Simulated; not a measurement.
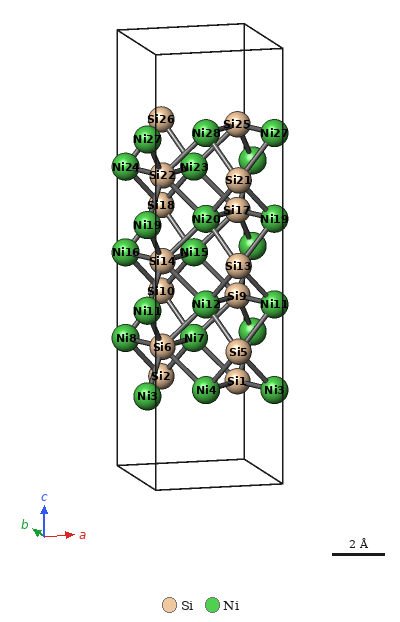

**Figure 1.** The input geometry (ball-and-stick view of the cell of the calculation, with the vacuum cut short, seen slightly off an axis; atoms are numbered from 1 in the order of the input). An atom can appear more than once, as a periodic image. Near neighbours in the periodic cell (some may lie outside the picture): Si has 4 Ni at 2.26 to 2.38 Å; Ni has 4 Si at 2.26 to 2.38 Å; Si has 6 Ni at 2.26 to 2.38 Å; Ni has 6 Si at 2.26 to 2.38 Å.

# Single-point calculation, with input and output: NiSi (part 1 of 2)

- system: NiSi (slab, 28 atoms in the cell)
- method: DFT PBEsol, scalar-relativistic, plane waves, PAW, no spin polarisation

The structure derives from an entry of the Crystallography Open Database. It belongs to a series of runs on one base structure; here: (0 1 0) slab cut from the bulk. Figures and captions count atoms from 1; the log counts them from 0 in places.

Log:
```
Engine: dft, x86_64-unknown-linux-gnu
Pseudopotentials: kind: paw
Pseudopotential: Si, paw, valence charge 4, recommended cutoff 420 eV (normal), Si.paw
Pseudopotential: Ni, paw, valence charge 18, recommended cutoff 420 eV (normal), Ni.paw
Functional definition: PBEsol
  exchange = pbesol_x
  correlation = pbesol_c
Crystal: 28 atoms, lattice volume = 705.178 Å³
Basis set: ecut = 420 eV, 13821 PW (Γ), exchange–correlation on 72×80×360 points (8 copies of the dense FFT grid, shifted against one another)
Bands: 185, of which v1, the nominal top of the filled ones, is band 154 counted from 1 (153 counted from 0)
Symmetry: 2 space group operations
k-points: 16 of 42 (time reversal used)
Non-local potential: Si, projectors of the file, l = 0: 2, l = 1: 2, l = 2: 2
Non-local potential: Ni, projectors of the file, l = 0: 3, l = 1: 2, l = 2: 3, l = 3: 1
PAW form: soft (Blöchl's): semilocal exchange-correlation on the pseudo side does not see the compensation charge
PAW frozen core: Si, regenerated for the run's functional, and the local potential with it (the file was generated under x = pbe(κ = 0.804, μ = 0.2195149727645171), c = pbe(β = 0.06672455060314922))
PAW frozen core: Ni, regenerated for the run's functional, and the local potential with it (the file was generated under x = pbe(κ = 0.804, μ = 0.2195149727645171), c = pbe(β = 0.06672455060314922))
PAW one-centre angular grid: Si, 110 points (default); XC on 64 Gauss nodes
PAW one-centre angular grid: Ni, 590 points (default); XC on 64 Gauss nodes
Initial density: superposition of atomic densities (neutral atoms: chi_scale 0, normalization atom), corrected by the library's trained network
Initial wavefunctions: pseudopotential atomic-orbital guess
Functional: x = pbesol(κ = 0.804, μ = 0.12345679012345678), c = pbesol(β = 0.046)
SCF iter   1: F=—  HF=-89979.334257 eV  |F-HF|=—  |Δ(HF+E_count)|=         —  Δρ=1.37e-2  dr2=1.88e0  ethr=1.77e-3  p=0.000 e·Å  D=1.42e-13 V/Å  ΔV_dip=-0.00 eV  dr2_dipole=2.81e-6  V_vac-E_F(+/−)=4.71/4.71 eV  ⟨swp⟩=7.7  Hψ=13932  notcnv=0  defer=102
efield: sawtooth ramp at fractional position 0.9800 (placed from the atoms, in the widest stretch of the axis that holds none; the zero of the levels goes with the place), width 0.0400; the density the first Hamiltonian is built on has a dipole p = 0.000 e·Å; the dipole correction subtracts the counter field D = 1.42e-13 V/Å, which shifts the + side's vacuum level by -0.00 eV against the − side's; the planar-averaged density in the ramp window peaks in size at 2.7e-5 e/Å³
preconditioner: auto → LDOS  [metal: Δε(μ)=0.007 eV  Ē_g=6.513 eV  σ=0.100 eV  W_gap=0.04  n_scr=148 (ndim 8)  ℏωp=19.6 eV  f_vac=0.468  D(μ)=9.54/eV (n_scr^D=44)  β→1.0]
SCF iter   2: F=—  HF=-89979.549772 eV  |F-HF|=—  |Δ(HF+E_count)|=   2.16e-1  Δρ=2.51e-2  dr2=2.77e0  ethr=6.11e-4  p=0.000 e·Å  D=6.98e-6 V/Å  ΔV_dip=-0.00 eV  dr2_dipole=7.62e-7  V_vac-E_F(+/−)=4.98/4.98 eV  ⟨swp⟩=2.8  Hψ=5846  notcnv=0  defer=351
SCF iter   3: F=—  HF=-89979.228793 eV  |F-HF|=—  |Δ(HF+E_count)|=   3.21e-1  Δρ=8.62e-3  dr2=3.22e-1  ethr=6.11e-4  p=0.000 e·Å  D=2.15e-6 V/Å  ΔV_dip=-0.00 eV  dr2_dipole=6.34e-7  V_vac-E_F(+/−)=4.92/4.92 eV  ⟨swp⟩=2.0  Hψ=3906  notcnv=0  defer=351
SCF iter   4: F=—  HF=-89979.181033 eV  |F-HF|=—  |Δ(HF+E_count)|=   4.78e-2  Δρ=8.14e-4  dr2=3.20e-3  ethr=1.05e-4  p=-0.000 e·Å  D=-8.32e-7 V/Å  ΔV_dip=0.00 eV  dr2_dipole=7.43e-8  V_vac-E_F(+/−)=4.91/4.91 eV  ⟨swp⟩=2.3  Hψ=4684  notcnv=0  defer=351
SCF iter   5: F=—  HF=-89979.182056 eV  |F-HF|=—  |Δ(HF+E_count)|=   1.02e-3  Δρ=5.45e-4  dr2=1.35e-3  ethr=1.04e-6  p=0.000 e·Å  D=5.21e-7 V/Å  ΔV_dip=-0.00 eV  dr2_dipole=2.53e-9  V_vac-E_F(+/−)=4.91/4.91 eV  ⟨swp⟩=2.7  Hψ=6091  notcnv=0  defer=347
SCF iter   6: F=—  HF=-89979.181983 eV  |F-HF|=—  |Δ(HF+E_count)|=   7.29e-5  Δρ=1.66e-4  dr2=1.09e-4  ethr=4.40e-7  p=0.000 e·Å  D=5.12e-8 V/Å  ΔV_dip=-0.00 eV  dr2_dipole=1.14e-11  V_vac-E_F(+/−)=4.92/4.92 eV  ⟨swp⟩=2.0  Hψ=4073  notcnv=0  defer=347
SCF iter   7: F=—  HF=-89979.181969 eV  |F-HF|=—  |Δ(HF+E_count)|=   1.33e-5  Δρ=5.69e-5  dr2=1.53e-5  ethr=3.55e-8  p=0.000 e·Å  D=1.72e-7 V/Å  ΔV_dip=-0.00 eV  dr2_dipole=7.23e-11  V_vac-E_F(+/−)=4.92/4.92 eV  ⟨swp⟩=2.9  Hψ=4528  notcnv=0  defer=347
SCF iter   8: F=—  HF=-89979.181895 eV  |F-HF|=—  |Δ(HF+E_count)|=   7.47e-5  Δρ=2.84e-5  dr2=4.26e-6  ethr=4.95e-9  p=0.000 e·Å  D=6.40e-8 V/Å  ΔV_dip=-0.00 eV  dr2_dipole=9.39e-12  V_vac-E_F(+/−)=4.92/4.92 eV  ⟨swp⟩=2.1  Hψ=4447  notcnv=0  defer=347
SCF iter   9: F=—  HF=-89979.181895 eV  |F-HF|=—  |Δ(HF+E_count)|=   1.33e-7  Δρ=7.11e-6  dr2=2.31e-7  ethr=1.38e-9  p=0.000 e·Å  D=3.36e-8 V/Å  ΔV_dip=-0.00 eV  dr2_dipole=1.45e-11  V_vac-E_F(+/−)=4.92/4.92 eV  ⟨swp⟩=2.1  Hψ=4103  notcnv=0  defer=347
SCF iter  10: F=—  HF=-89979.181895 eV  |F-HF|=—  |Δ(HF+E_count)|=   4.83e-7  Δρ=3.82e-6  dr2=1.01e-7  ethr=3.25e-11  p=0.000 e·Å  D=1.55e-8 V/Å  ΔV_dip=-0.00 eV  dr2_dipole=4.14e-12  V_vac-E_F(+/−)=4.92/4.92 eV  ⟨swp⟩=22.9  Hψ=30440  notcnv=0
SCF iter  11: F=-89979.181895 eV  HF=-89979.181895 eV  |F-HF|=2.93e-8  |Δ(HF+E_count)|=   3.34e-7  Δρ=2.37e-6  dr2=3.20e-8  ethr=3.25e-11  p=0.000 e·Å  D=3.63e-9 V/Å  ΔV_dip=-0.00 eV  dr2_dipole=5.03e-13  V_vac-E_F(+/−)=4.92/4.92 eV  ⟨swp⟩=12.6  Hψ=21380  notcnv=0
SCF 1 converged in 11 iterations: F = -89979.181895 eV  dr2 = 3.20e-8
  greatest PAW one-centre occupation: 1.001 electrons in one spin orbital (limit 2), on the Ni atom at site 3 (counted from 0), in its partial waves of l = 1
```

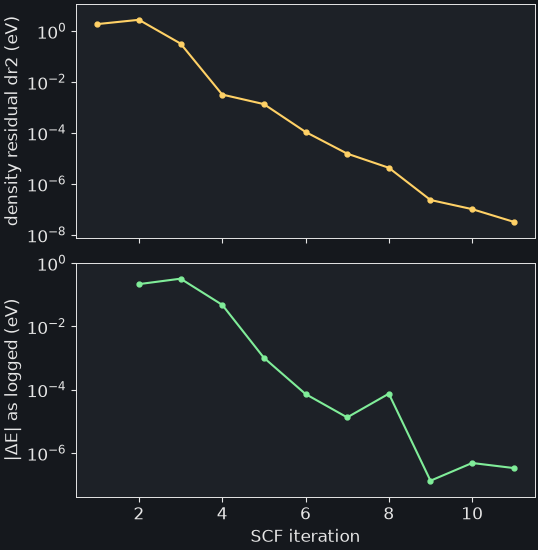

**Figure 2.** Convergence of the self-consistent field: density residual dr2 and size of the energy change against the SCF iteration. The residual falls almost steadily, with no more than small rises.

```
WARN: The output density's exchange-correlation potential varies sharply where the density is thin. Do not read a vacuum level from v_tot or v_xc, or from such a field of the output density. On a cell that repeats whose density bears no net charge and no dipole along the vacuum's axis use v_es (v_loc + v_h of the components); under efield.dipole_correction with no amplitude use v_es + v_field, which holds any external_charges[].barrier, or the levels of the report's work_function block, which leave it out; under a non-zero efield.amplitude the vacuum is tilted and has no level; on a cell that repeats and bears such a dipole with no correction it is tilted too, and efield.dipole_correction with no amplitude gives each side of its ramp a level where efield: is served; in a cell that repeats whose density bears a net charge (total_charge, or a fill off its count) it is curved and has none; of a slab under crystal.periodic whose density bears no net charge use v_es, which has a level on each side, short of where the two are joined; of another it falls or rises all the way out and has none; of a slab beside external_charges read slab_vacuum_level instead, which it has where they leave it neutral. The grid or the basis barely resolves most such structure, and the values can differ between equally converged runs; as a rule a tighter scf.convergence.dr2_threshold does not remove it. Where the density itself ripples (under the LDA too) a higher basis.ecutwfc lessens it. The files hold the spikes' plane waves up to the density's cutoff. Files: v_tot_of_output_density and the like, and their columns of v_z.tsv (output.write_potential); v_xc_of_output_density and the like, and their columns of v_comp_z.tsv (output.write_potential_components). Measured: with its Gaussian average of σ = 0.25 Å subtracted twice, the exchange-correlation potential is over 0.1 eV at 72 of the grid points where the equally averaged density (valence and model cores) is under 1e-3 e/Å³, and 0.197 eV at the most among them, at an averaged density of 1.9e-8 e/Å³. The input density's (outcome.potential() and, of a run that writes arrays, v_tot and v_xc) is over 0.1 eV, so measured, at 46 points of its own thin density, 0.115 eV at the most. See output.write_potential in the manual, Limitations
SCF converged after 11 iterations
Free energy (F): -89979.181895 eV
Harris-Foulkes:  -89979.181895 eV  (|F-HF|=2.93e-8)
Internal energy: -89979.134058 eV  (E = F + TS)
E sigma→0 (E₀):  -89979.157977 eV
Entropy (-TS):   -0.047837 eV (-1.708 meV/atom)
Fermi energy:    4.448393 eV
Dipole field:    D = -0.000001 V/Å  (p = -0.000002 e·Å, saw-weighted, corrected)
Work function:   Φ+ = 4.9242 eV   Φ− = 4.9242 eV
Levels:          The Fermi level and band energies are counted from a zero that moves with the ramp; work functions are not
--- Per-component energies (eV) ---
  E_band       = -7624.651447
  E_kinetic    = 4581.108583
  E_local      = -426298.930826  (includes V_loc(G=0)·N_el)
  E_nonlocal   = 9259.566433
  E_hartree    = 207214.732765
  E_xc         = -1970.994378
  E_vxc        = -2216.103531  (∫ρ·V_xc dr)
  E_paw        = -29319.956132  (= ΣΔE_a)
  E_vpaw       = -7379.802889  (= ΣTr[D̂ρ^β])
  E_aug_tail   = 0.007377  (compensation charges beyond the density's cutoff)
  E_efield     = 0.000000  (sawtooth field / dipole correction)
  E_vefield    = 0.000000  (∫n·V_field dr)
  E_ewald      = 146552.128227
  E_core_change = 3.203893  (= ΣΔE_core)
  E_smearing   = -0.047837  (= −TS)
  E_closure    = 0.000000  (closes the sum)
  Σ components = -89979.181895   (vs F -89979.181895, Δ=0.00e0)
--- Forces (eV/Å), atoms counted from 1 ---
  atom   1  Si     0.24135926    -0.38085259    -0.01976523
  atom   2  Si     0.24135926     0.38085259    -0.01976523
  atom   3  Ni    -0.22602437     0.29247723     0.80143898
  atom   4  Ni    -0.22602437    -0.29247723     0.80143898
  atom   5  Si     0.12506496     0.30029606    -0.76251696
  atom   6  Si     0.12506496    -0.30029606    -0.76251696
  atom   7  Ni    -0.10341291     0.06131228     0.06542677
  atom   8  Ni    -0.10341291    -0.06131228     0.06542677
  atom   9  Si    -0.02968554    -0.03403260    -0.12527076
  atom  10  Si    -0.02968554     0.03403260    -0.12527076
  atom  11  Ni    -0.03750980     0.00933933     0.13335324
  atom  12  Ni    -0.03750980    -0.00933933     0.13335324
  atom  13  Si    -0.00040566    -0.00689903     0.00000002
  atom  14  Si    -0.00040566     0.00689903     0.00000002
  atom  15  Ni     0.06081863    -0.01285718     0.00000003
  atom  16  Ni     0.06081863     0.01285718     0.00000003
  atom  17  Si    -0.02968558    -0.03403262     0.12527068
  atom  18  Si    -0.02968558     0.03403262     0.12527068
  atom  19  Ni    -0.03750980     0.00933928    -0.13335336
  atom  20  Ni    -0.03750980    -0.00933928    -0.13335336
  atom  21  Si     0.12506511     0.30029600     0.76251692
  atom  22  Si     0.12506511    -0.30029600     0.76251692
  atom  23  Ni    -0.10341291     0.06131196    -0.06542674
  atom  24  Ni    -0.10341291    -0.06131196    -0.06542674
  atom  25  Si     0.24135912    -0.38085254     0.01976531
  atom  26  Si     0.24135912     0.38085254     0.01976531
  atom  27  Ni    -0.22602442     0.29247677    -0.80143847
  atom  28  Ni    -0.22602442    -0.29247677    -0.80143847
  max |Σ_I F_I| component: 7.81e-6 eV/Å
--- Stress (GPa, compression-positive) ---
       -1.934847       0.000000      -0.000000
        0.000000      -2.848733       0.000000
       -0.000000       0.000000      -1.462612
  P = ⅓ Tr σ = -2.0821 GPa (-20.821 kbar)
--- Band table (eV; the first three rows and the last of 16) ---
  k-point 0: bands = ["-99.1899", "-99.1847", "-99.1701", "-99.1700", "-99.1648", "-99.1648", "-99.1166", "-99.1166", "-99.1114", "-99.1114", "-98.3495", "-98.3495", "-98.3442", "-98.3442", "-59.7935", "-59.7857", "-59.7711", "-59.7682", "-59.7635", "-59.7580", "-59.7392", "-59.7228", "-59.7216", "-59.7190", "-59.7153", "-59.7047", "-59.7034", "-59.7023", "-59.7015", "-59.6956", "-59.6936", "-59.6872", "-59.6793", "-59.6792", "-59.6669", "-59.6668", "-59.6643", "-59.6643", "-59.6633", "-59.6633",
      "-59.6542", "-59.6542", "-59.6196", "-59.6196", "-59.1208", "-59.1208", "-59.1006", "-59.1006", "-58.8714", "-58.8714", "-58.8324", "-58.8324", "-58.7575", "-58.7575", "-58.7523", "-58.7523", "-8.4622", "-7.6968", "-6.5669", "-5.1572", "-4.9869", "-4.3683", "-3.8576", "-3.6245", "-3.5265", "-3.2475", "-3.2288", "-2.9511", "-2.5364", "-2.4383", "-1.9467", "-1.6121", "-1.5957", "-1.4280", "-1.3469", "-0.9715", "-0.8789", "-0.5084", "-0.3601", "-0.3312",
      "-0.3058", "-0.0421", "0.0472", "0.1562", "0.1809", "0.2618", "0.3478", "0.4227", "0.5877", "0.6849", "0.7207", "0.8612", "0.8864", "0.8918", "1.0092", "1.0305", "1.0440", "1.1026", "1.1415", "1.1894", "1.3049", "1.3491", "1.3673", "1.3788", "1.3986", "1.4784", "1.4972", "1.5269", "1.5819", "1.6424", "1.6453", "1.6940", "1.7969", "1.8560", "1.8572", "1.9224", "1.9801", "2.0352", "2.0956", "2.1417",
      "2.1479", "2.1949", "2.2276", "2.2412", "2.2863", "2.3513", "2.4006", "2.4008", "2.4378", "2.4502", "2.4506", "2.5061", "2.5426", "2.5487", "2.7410", "2.7953", "2.8827", "2.9063", "2.9196", "2.9820", "3.0573", "3.1191", "3.1319", "3.2325", "3.2620", "3.4275", "3.4311", "3.4877", "3.6560", "3.6670", "3.6901", "3.8645", "3.8879", "4.0822", "4.0885", "4.2907", "4.4527", "4.8424", "5.0510", "5.2879",
      "5.3935", "5.6395", "5.7847", "5.8636", "6.1130", "6.3048", "6.5193", "6.6453", "6.8902", "7.0324", "7.2736", "7.4681", "7.5899", "7.8398", "8.0679", "8.1844", "8.1859", "8.2410", "8.5707", "8.6130", "8.6310", "8.9323", "8.9988", "9.1113", "9.4738"]
```

Timing: the PBEsol single point behind this (28 atoms in its input) needed 2.6 min on 4 threads of Intel Xeon Platinum 8259CL (Skylake/Cascade Lake), with a peak memory of 3.4 GiB. Launch command: `dft run input.yaml --threads 4 --pin off --max-ram 10240MiB --backend cpu --events-out ev --progress --plain --runs-dir out`. The host was shared with other jobs. The program was a development build.
